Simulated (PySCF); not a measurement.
Density-of-states run of TaS₂ (part 1 of 2)

- system: TaS₂ (P-3m1, 3 atoms in the cell)
- method: Kohn-Sham DFT of a periodic cell in Gaussian orbitals, PBE, DZVP-MOLOPT-SR/GTH-PBE, no spin polarisation (PySCF 2.14.0)

The structure derives from an entry of the Crystallography Open Database.

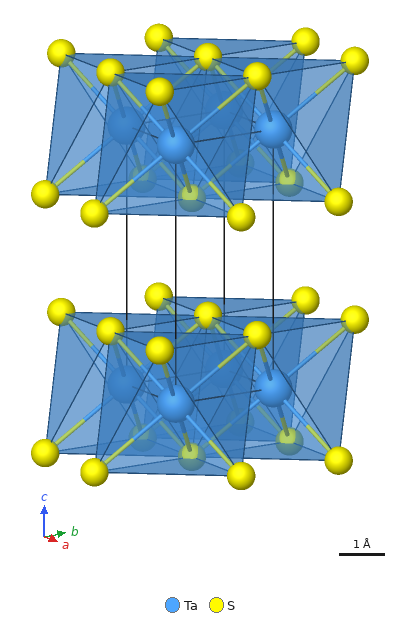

Figure 1. The structure as given in the input (polyhedral view of the cell of the calculation, seen slightly off an axis; polyhedra are completed across the faces of the cell).

Input
```python
import json
import numpy as np
from pyscf.pbc import gto, scf, dft, df

cell = gto.Cell()
cell.basis = {'S': 'DZVP-MOLOPT-SR-GTH-q6', 'Ta': 'DZVP-MOLOPT-SR-GTH-q13'}
cell.pseudo = {'S': 'GTH-PBE-q6', 'Ta': 'GTH-PBE-q13'}
cell.fromfile('TaS2.cif')
cell.ke_cutoff = 88  # hartree
cell.exp_to_discard = 0.02
cell.precision = 1e-08
cell.space_group_symmetry = True
cell.symmorphic = False
cell.max_memory = 5880  # MB
cell.verbose = 4
cell.build()

res = {}
kpts = cell.make_kpts([10, 10, 6], space_group_symmetry=True, time_reversal_symmetry=True)
cell.space_group_symmetry = False  # the mesh holds the operations; no search on the supercells of the integral code
mf = dft.KRKS(cell, kpts, xc='pbe')
mf = mf.multigrid_numint()
mf = mf.smearing(sigma=0.00183747, method='fermi')  # hartree
mf.conv_tol = 1e-07
mf.max_cycle = 60

mf.kernel()
res.update(converged=bool(mf.converged), e_tot=mf.e_tot, nelec=cell.nelectron, nao=cell.nao, mesh=list(map(int, cell.mesh)), a=cell.lattice_vectors().tolist(), coords=cell.atom_coords().tolist(),
           mo_energy=[np.real(x).tolist() for x in mf.mo_energy], mo_occ=[np.real(x).tolist() for x in mf.mo_occ])
res.update(e_free=mf.e_free, e_zero=mf.e_zero)
res.update(kpts=kpts.kpts_scaled_ibz.tolist(), weights=kpts.weights_ibz.tolist())
res['parts'] = {k: float(np.real(v)) for k, v in mf.scf_summary.items() if np.isscalar(v)}
json.dump(res, open('results.json', 'w'))
if not mf.converged:
    raise SystemExit('SCF not converged')

print('levels (eV)')
for i, kp in enumerate(res['kpts'][:40]):
    print('k %7.4f %7.4f %7.4f  ' % tuple(kp), ' '.join('%.3f' % (x * 27.211386) for x in res['mo_energy'][i][:18]))

mf = mf.to_khf()  # unfold to the whole mesh
kpts = mf.kpts
# Mulliken populations
dm, s = np.asarray(mf.make_rdm1()), np.asarray(mf.get_ovlp())
sites = cell.aoslice_by_atom()[:, 2:]
tot = np.einsum('kij,kji->i', dm, s).real / len(kpts)
res['mulliken'] = [cell.atom_charge(i) - tot[a0:a1].sum() for i, (a0, a1) in enumerate(sites)]
print('Mulliken charges', np.round(res['mulliken'], 5))

# density of states, Gaussians of 0.15 eV
e = np.asarray(mf.mo_energy).real.reshape(1, -1) * 27.211386
ef = mf.get_fermi()
ef = np.max(ef) * 27.211386
x = np.arange(-15, 10.01, 0.1) + round(ef, 1)
dos = np.exp(-((x[:, None, None] - e) / 0.15) ** 2 / 2).sum(-1).T / (0.15 * np.sqrt(2 * np.pi) * len(kpts)) * 2
res.update(dos_e=x.tolist(), dos=dos.tolist())
for a, b in zip(x[::5], dos.T[::5]):
    print('%8.2f' % a, ' '.join('%9.4f' % y for y in b))

# density on a uniform mesh
grids = dft.gen_grid.UniformGrids(cell)
grids.mesh = [19, 19, 31]
grids.build()
ni = dft.numint.KNumInt()
rho = [ni.get_rho(cell, x, grids, kpts) for x in [dm]]
np.save('rho.npy', np.reshape(rho, (-1, *grids.mesh)))
res['done'] = True
json.dump(res, open('results.json', 'w'))
```

File TaS2.cif
```
data_TaS2
_cell_length_a 3.35000000
_cell_length_b 3.35000000
_cell_length_c 5.86000000
_cell_angle_alpha 90.00000000
_cell_angle_beta 90.00000000
_cell_angle_gamma 120.00000000
_space_group_name_H-M_alt 'P1'
_space_group_name_Hall 'P 1'
_space_group_IT_number 1
loop_
_space_group_symop_operation_xyz
'x,y,z'
loop_
_atom_site_label
_atom_site_type_symbol
_atom_site_symmetry_multiplicity
_atom_site_Wyckoff_symbol
_atom_site_fract_x
_atom_site_fract_y
_atom_site_fract_z
_atom_site_occupancy
Ta1 Ta 1 a 0.0000000000 0.0000000000 0.0000000000 1
S1 S 1 a 0.6666666667 0.3333333333 0.7500000000 1
S2 S 1 a 0.3333333333 0.6666666667 0.2500000000 1
```

Hardware: 4 threads of AMD EPYC (Zen 5), 16 GiB of memory available, shared host.

Launch command:
```bash
OMP_NUM_THREADS=4 python -u run.py > log
```

Output
```
UserWarning: Electron number 25 and spin 0 are not consistent in cell

  warnings.warn('Electron number %d and spin %d are not consistent '
Discarded 0 diffused primitive functions, 0 contracted functions
time reversal: False
k-points in IBZ                         weights
  0:  0.000000,  0.000000,  0.000000    1/600
  1:  0.000000,  0.000000,  0.500000    1/600
  2:  0.000000,  0.000000,  0.666667    2/600
  3:  0.000000,  0.000000,  0.833333    2/600
  4:  0.500000,  0.500000, -0.000000    3/600
  5:  0.500000,  0.500000,  0.500000    3/600
  6:  0.500000,  0.500000,  0.666667    6/600
  7:  0.500000,  0.500000,  0.833333    6/600
  8:  0.600000,  0.400000, -0.000000    6/600
  9:  0.600000,  0.400000,  0.166667    6/600
 10:  0.600000,  0.400000,  0.333333    6/600
 11:  0.600000,  0.400000,  0.500000    6/600
 12:  0.600000,  0.400000,  0.666667    6/600
 13:  0.600000,  0.400000,  0.833333    6/600
 14:  0.700000,  0.300000, -0.000000    6/600
 15:  0.700000,  0.300000,  0.166667    6/600
 16:  0.700000,  0.300000,  0.333333    6/600
 17:  0.700000,  0.300000,  0.500000    6/600
 18:  0.700000,  0.300000,  0.666667    6/600
 19:  0.700000,  0.300000,  0.833333    6/600
 20:  0.700000,  0.700000,  0.000000    6/600
 21:  0.700000,  0.700000,  0.500000    6/600
 22:  0.700000,  0.700000,  0.666667    12/600
 23:  0.700000,  0.700000,  0.833333    12/600
 24:  0.800000,  0.200000,  0.000000    6/600
 25:  0.800000,  0.200000,  0.166667    6/600
 26:  0.800000,  0.200000,  0.333333    6/600
 27:  0.800000,  0.200000,  0.500000    6/600
 28:  0.800000,  0.200000,  0.666667    6/600
 29:  0.800000,  0.200000,  0.833333    6/600
 30:  0.800000,  0.600000,  0.000000    6/600
 31:  0.800000,  0.600000,  0.500000    6/600
 32:  0.800000,  0.600000,  0.666667    12/600
 33:  0.800000,  0.600000,  0.833333    12/600
 34:  0.800000,  0.700000,  0.000000    12/600
 35:  0.800000,  0.700000,  0.166667    12/600
 36:  0.800000,  0.700000,  0.333333    12/600
 37:  0.800000,  0.700000,  0.500000    12/600
 38:  0.800000,  0.700000,  0.666667    12/600
 39:  0.800000,  0.700000,  0.833333    12/600
 40:  0.800000,  0.800000,  0.000000    6/600
 41:  0.800000,  0.800000,  0.500000    6/600
 42:  0.800000,  0.800000,  0.666667    12/600
 43:  0.800000,  0.800000,  0.833333    12/600
 44:  0.900000,  0.100000, -0.000000    6/600
 45:  0.900000,  0.100000,  0.166667    6/600
 46:  0.900000,  0.100000,  0.333333    6/600
 47:  0.900000,  0.100000,  0.500000    6/600
 48:  0.900000,  0.100000,  0.666667    6/600
 49:  0.900000,  0.100000,  0.833333    6/600
 50:  0.900000,  0.600000,  0.000000    12/600
 51:  0.900000,  0.600000,  0.166667    12/600
 52:  0.900000,  0.600000,  0.333333    12/600
 53:  0.900000,  0.600000,  0.500000    12/600
 54:  0.900000,  0.600000,  0.666667    12/600
 55:  0.900000,  0.600000,  0.833333    12/600
 56:  0.900000,  0.700000,  0.000000    12/600
 57:  0.900000,  0.700000,  0.166667    12/600
 58:  0.900000,  0.700000,  0.333333    12/600
 59:  0.900000,  0.700000,  0.500000    12/600
 60:  0.900000,  0.700000,  0.666667    12/600
 61:  0.900000,  0.700000,  0.833333    12/600
 62:  0.900000,  0.800000,  0.000000    12/600
 63:  0.900000,  0.800000,  0.166667    12/600
 64:  0.900000,  0.800000,  0.333333    12/600
 65:  0.900000,  0.800000,  0.500000    12/600
 66:  0.900000,  0.800000,  0.666667    12/600
 67:  0.900000,  0.800000,  0.833333    12/600
 68:  0.900000,  0.900000,  0.000000    6/600
 69:  0.900000,  0.900000,  0.500000    6/600
 70:  0.900000,  0.900000,  0.666667    12/600
 71:  0.900000,  0.900000,  0.833333    12/600

******** <class 'pyscf.pbc.scf.smearing.SmearingKsymAdaptedKRKS'> ********
method = SmearingKsymAdaptedKRKS
initial guess = minao
damping factor = 0
level_shift factor = 0
DIIS = <class 'pyscf.scf.diis.CDIIS'>
diis_start_cycle = 1
diis_space = 8
diis_damp = 0
SCF conv_tol = 1e-07
SCF conv_tol_grad = None
SCF max_cycles = 60
direct_scf = True
direct_scf_tol = 1e-13

******** PBC SCF flags ********
N kpts (BZ) = 600
N kpts (IBZ) = 72
Exchange divergence treatment (exxdiv) = ewald
    madelung (= occupied orbital energy shift) = 0.046415466765045904
    Total energy shift due to Ewald probe charge = -1/2 * Nelec*madelung = -0.580193334563
DF object = <pyscf.pbc.df.fft.FFTDF object>
XC functionals = pbe
small_rho_cutoff = 0
Uniform grid, mesh = [29 29 49]
Set gradient conv threshold to 0.000316228
nelec by numeric integration = 24.999999999998643
init E= -78.6350910953475
    sigma = 0.00183747  Optimized mu = 0.433556048559  entropy = 0.27722635127
nelec by numeric integration = 25.000000000069345
    Total E(T) = -78.6966246362246  Free energy = -78.6971340313282  E0 = -78.6968793337764
cycle= 1 E= -78.6966246362246  delta_E= -0.0615  |g|= 3.15  |ddm|= 37.6
    sigma = 0.00183747  Optimized mu = 0.413011694354  entropy = 0.166988924997
nelec by numeric integration = 25.000000000026382
    Total E(T) = -78.5067067301702  Free energy = -78.5070135673102  E0 = -78.5068601487402
cycle= 2 E= -78.5067067301702  delta_E= 0.19  |g|= 7.96  |ddm|= 21.8
    sigma = 0.00183747  Optimized mu = 0.371096607467  entropy = 0.316227736275
nelec by numeric integration = 25.000000000069324
    Total E(T) = -78.7295230552734  Free energy = -78.730104114252  E0 = -78.7298135847627
cycle= 3 E= -78.7295230552734  delta_E= -0.223  |g|= 3.14  |ddm|=   15
    sigma = 0.00183747  Optimized mu = 0.394768219511  entropy = 0.234885343658
nelec by numeric integration = 25.000000000066546
    Total E(T) = -78.7689328158327  Free energy = -78.7693644106051  E0 = -78.7691486132189
cycle= 4 E= -78.7689328158327  delta_E= -0.0394  |g|= 0.223  |ddm|= 6.25
    sigma = 0.00183747  Optimized mu = 0.394546594078  entropy = 0.238267542513
nelec by numeric integration = 25.00000000006786
    Total E(T) = -78.7691439918598  Free energy = -78.7695818013212  E0 = -78.7693628965905
cycle= 5 E= -78.7691439918598  delta_E= -0.000211  |g|= 0.104  |ddm|= 0.914
    sigma = 0.00183747  Optimized mu = 0.394284857538  entropy = 0.238535049096
nelec by numeric integration = 25.00000000006751
    Total E(T) = -78.7692297417096  Free energy = -78.7696680427063  E0 = -78.7694488922079
cycle= 6 E= -78.7692297417096  delta_E= -8.57e-05  |g|= 0.00259  |ddm|= 0.288
    sigma = 0.00183747  Optimized mu = 0.394312547525  entropy = 0.238442458581
nelec by numeric integration = 25.000000000067505
    Total E(T) = -78.7692299486037  Free energy = -78.7696680794681  E0 = -78.7694490140359
cycle= 7 E= -78.7692299486037  delta_E= -2.07e-07  |g|= 0.000197  |ddm|= 0.00845
    sigma = 0.00183747  Optimized mu = 0.394311174797  entropy = 0.23844712068
nelec by numeric integration = 25.00000000006753
    Total E(T) = -78.7692299402852  Free energy = -78.7696680797161  E0 = -78.7694490100007
cycle= 8 E= -78.7692299402852  delta_E= 8.32e-09  |g|= 5.08e-05  |ddm|= 0.000625
    sigma = 0.00183747  Optimized mu = 0.394309794188  entropy = 0.238454418869
```

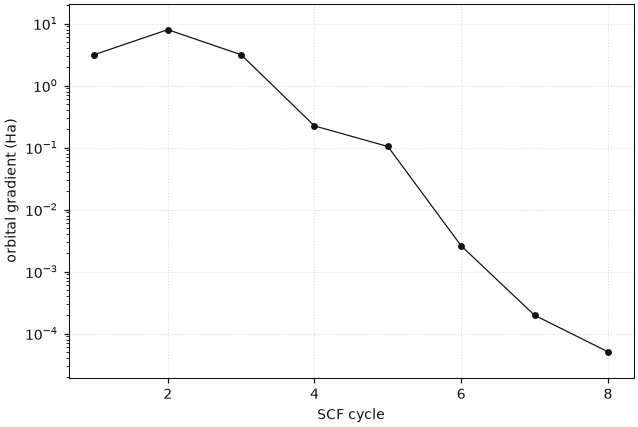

Figure 2. Convergence of the self-consistent field: orbital gradient against the SCF cycle. The residual comes down, with one marked jump up, by a factor of about 2.5, at step 2.

```
nelec by numeric integration = 25.000000000067526
    Total E(T) = -78.7692299267382  Free energy = -78.7696680795792  E0 = -78.7694490031587
Extra cycle  E= -78.7692299267382  delta_E= 1.35e-08  |g|= 0.000196  |ddm|= 0.000666
converged SCF energy = -78.7692299267382
levels (eV)
k  0.0000  0.0000  0.0000   -57.987 -24.740 -24.730 -24.730 -4.443 -2.343 3.717 6.408 6.408 9.334 9.859 9.859 10.747 10.747 11.077 14.856 14.856 16.332
k  0.0000  0.0000  0.5000   -57.987 -24.740 -24.730 -24.730 -4.186 -2.828 4.957 6.435 6.435 7.119 9.726 9.726 10.717 10.717 11.990 15.267 15.267 17.491
k  0.0000  0.0000  0.6667   -57.987 -24.740 -24.730 -24.730 -4.263 -2.698 4.543 6.428 6.428 7.691 9.758 9.758 10.725 10.725 11.861 15.160 15.160 17.166
k  0.0000  0.0000  0.8333   -57.987 -24.740 -24.730 -24.730 -4.389 -2.457 3.957 6.415 6.415 8.717 9.825 9.825 10.740 10.740 11.453 14.955 14.955 16.573
k  0.5000  0.5000 -0.0000   -57.973 -25.032 -24.801 -24.682 -2.743 -2.058 3.684 6.051 6.196 6.588 7.238 8.413 9.927 13.177 13.764 15.489 15.949 17.198
k  0.5000  0.5000  0.5000   -57.973 -25.032 -24.801 -24.681 -2.839 -1.914 3.597 5.428 6.320 6.461 8.451 8.685 9.485 13.168 13.761 15.284 16.128 16.319
k  0.5000  0.5000  0.6667   -57.973 -25.032 -24.801 -24.682 -2.817 -1.948 3.624 5.490 6.360 6.490 8.092 8.618 9.672 13.171 13.763 15.436 15.727 16.894
k  0.5000  0.5000  0.8333   -57.973 -25.032 -24.801 -24.682 -2.770 -2.019 3.668 5.726 6.375 6.553 7.508 8.482 9.868 13.176 13.764 15.517 15.766 17.203
k  0.6000  0.4000 -0.0000   -57.975 -25.004 -24.794 -24.687 -2.828 -2.237 4.124 5.672 6.229 6.644 7.536 8.381 9.988 12.970 13.465 15.790 15.883 17.301
k  0.6000  0.4000  0.1667   -57.975 -25.004 -24.794 -24.687 -2.766 -2.316 4.166 5.793 6.273 6.632 7.286 8.397 10.009 12.995 13.311 15.740 16.353 17.708
k  0.6000  0.4000  0.3333   -57.975 -25.004 -24.794 -24.687 -2.792 -2.276 4.103 5.467 6.544 6.573 7.616 8.510 9.890 13.021 13.277 15.441 16.667 17.053
k  0.6000  0.4000  0.5000   -57.975 -25.004 -24.794 -24.687 -2.866 -2.172 3.998 5.224 6.529 6.623 8.231 8.607 9.667 13.021 13.389 15.210 16.296 16.459
k  0.6000  0.4000  0.6667   -57.975 -25.004 -24.794 -24.687 -2.908 -2.113 3.961 5.148 6.540 6.609 8.448 8.593 9.615 12.991 13.533 15.260 15.728 16.263
k  0.6000  0.4000  0.8333   -57.975 -25.004 -24.794 -24.687 -2.893 -2.141 4.026 5.295 6.474 6.595 8.049 8.481 9.837 12.967 13.580 15.540 15.574 16.623
k  0.7000  0.3000 -0.0000   -57.978 -24.930 -24.776 -24.702 -3.262 -2.381 4.870 5.572 5.884 6.731 8.382 8.444 10.174 12.554 12.743 15.381 15.594 18.037
k  0.7000  0.3000  0.1667   -57.978 -24.930 -24.776 -24.702 -3.179 -2.495 5.113 5.393 6.062 6.748 8.091 8.335 10.253 12.564 12.582 15.494 15.844 18.405
k  0.7000  0.3000  0.3333   -57.978 -24.930 -24.776 -24.702 -3.067 -2.626 4.933 5.445 6.381 6.712 7.998 8.389 10.179 12.636 12.680 15.327 15.572 18.126
k  0.7000  0.3000  0.5000   -57.978 -24.930 -24.776 -24.702 -3.077 -2.604 4.711 5.417 6.551 6.663 8.287 8.486 10.037 12.669 13.035 15.043 15.054 17.377
k  0.7000  0.3000  0.6667   -57.978 -24.930 -24.776 -24.702 -3.189 -2.461 4.575 5.451 6.377 6.648 8.531 8.749 9.896 12.640 13.324 14.721 14.954 16.999
k  0.7000  0.3000  0.8333   -57.978 -24.930 -24.776 -24.702 -3.265 -2.366 4.619 5.572 6.051 6.680 8.481 8.810 9.961 12.579 13.106 15.053 15.115 17.288
k  0.7000  0.7000  0.0000   -57.972 -24.966 -24.908 -24.676 -2.316 -2.251 4.681 5.205 5.516 6.816 6.838 7.580 11.839 12.688 13.055 14.665 15.510 16.962
k  0.7000  0.7000  0.5000   -57.972 -24.966 -24.908 -24.675 -2.371 -2.202 4.763 5.050 5.682 6.734 7.219 7.332 11.726 11.948 12.837 15.337 16.470 18.643
k  0.7000  0.7000  0.6667   -57.972 -24.966 -24.908 -24.676 -2.361 -2.211 4.743 5.087 5.622 6.792 7.129 7.363 11.756 12.111 12.891 15.157 16.208 18.298
k  0.7000  0.7000  0.8333   -57.972 -24.966 -24.908 -24.676 -2.335 -2.234 4.702 5.164 5.542 6.812 6.951 7.493 11.816 12.462 13.012 14.822 15.739 17.356
k  0.8000  0.2000  0.0000   -57.982 -24.837 -24.755 -24.720 -3.851 -2.377 4.414 5.750 6.666 7.141 8.668 9.252 10.487 12.042 12.057 14.717 14.971 18.202
k  0.8000  0.2000  0.1667   -57.982 -24.837 -24.755 -24.720 -3.791 -2.479 4.645 5.648 6.695 7.231 8.590 8.836 10.599 12.059 12.069 14.695 15.198 18.346
k  0.8000  0.2000  0.3333   -57.982 -24.837 -24.755 -24.720 -3.664 -2.668 5.042 5.529 6.693 7.216 8.392 8.577 10.591 12.087 12.453 14.510 15.217 18.588
k  0.8000  0.2000  0.5000   -57.982 -24.837 -24.755 -24.720 -3.598 -2.756 5.141 5.554 6.663 7.145 8.281 8.641 10.558 12.117 12.878 14.299 15.001 18.355
k  0.8000  0.2000  0.6667   -57.982 -24.837 -24.755 -24.720 -3.690 -2.624 4.778 5.780 6.635 7.015 8.682 8.717 10.489 12.120 12.882 14.327 14.777 18.090
k  0.8000  0.2000  0.8333   -57.982 -24.837 -24.755 -24.720 -3.810 -2.441 4.472 5.832 6.637 7.011 8.731 9.200 10.400 12.088 12.431 14.559 14.766 18.167
k  0.8000  0.6000  0.0000   -57.972 -24.996 -24.867 -24.677 -2.492 -2.142 4.214 5.377 6.214 6.723 6.813 7.554 11.405 12.984 13.115 14.858 15.566 17.410
k  0.8000  0.6000  0.5000   -57.972 -24.996 -24.867 -24.677 -2.563 -2.061 4.209 5.220 6.227 6.611 7.082 7.872 10.863 12.810 13.005 14.989 16.871 17.750
k  0.8000  0.6000  0.6667   -57.972 -24.996 -24.867 -24.677 -2.547 -2.079 4.214 5.245 6.203 6.693 7.008 7.765 11.005 12.848 13.042 14.916 16.396 17.877
k  0.8000  0.6000  0.8333   -57.972 -24.996 -24.867 -24.677 -2.512 -2.119 4.216 5.321 6.201 6.781 6.844 7.604 11.275 12.927 13.106 14.845 15.809 17.677
k  0.8000  0.7000  0.0000   -57.973 -24.983 -24.852 -24.682 -2.537 -2.310 4.532 5.382 6.247 6.447 6.856 7.850 11.370 12.499 13.440 14.554 16.277 17.602
k  0.8000  0.7000  0.1667   -57.973 -24.983 -24.852 -24.682 -2.481 -2.371 4.534 5.371 6.239 6.573 6.850 7.769 11.471 12.184 13.454 14.658 16.589 17.732
k  0.8000  0.7000  0.3333   -57.973 -24.983 -24.852 -24.682 -2.524 -2.323 4.493 5.198 6.349 6.701 6.976 7.778 11.321 11.997 13.457 14.721 16.769 18.211
k  0.8000  0.7000  0.5000   -57.973 -24.983 -24.852 -24.682 -2.583 -2.254 4.457 5.063 6.381 6.805 7.039 7.903 11.054 12.088 13.451 14.763 16.583 17.841
k  0.8000  0.7000  0.6667   -57.973 -24.983 -24.852 -24.682 -2.608 -2.224 4.461 5.054 6.356 6.830 6.937 7.989 10.990 12.347 13.439 14.668 16.250 17.791
k  0.8000  0.7000  0.8333   -57.973 -24.983 -24.852 -24.682 -2.591 -2.246 4.495 5.194 6.347 6.551 6.918 7.947 11.155 12.576 13.428 14.526 16.079 17.984
Mulliken charges [-0.74073  0.37037  0.37037]

WARN: Occupied band above Fermi level:
k=0, mo_e=[-2.130967 -0.909175 -0.908823 -0.908822 -0.163274 -0.086097  0.136613
  0.235488  0.235489  0.343005  0.362296  0.362296  0.394949  0.39495
  0.407077  0.545932  0.545932  0.600174  0.627602  0.787399  0.787399
  0.89004   0.920005  0.940618  0.940618  0.95194   0.95194   1.043718
  1.043718  1.158147  1.213986  1.427531  1.427534  1.476737  1.546043
  1.546045  1.586352  1.641937  1.641937  1.741667  1.741668  1.772797
  1.808151  1.832379  1.83238   2.047767  2.047768  2.17951   2.179511
  2.651772  3.8109    4.717376], mo_occ=[2.       2.       2.       2.       2.       2.       2.       2.
 2.       2.       2.       2.       0.827705 0.827578 0.001919 0.
 0.       0.       0.       0.       0.       0.       0.       0.
 0.       0.       0.       0.       0.       0.       0.       0.
 0.       0.       0.       0.       0.       0.       0.       0.
 0.       0.       0.       0.       0.       0.       0.       0.
 0.       0.       0.       0.      ]
```
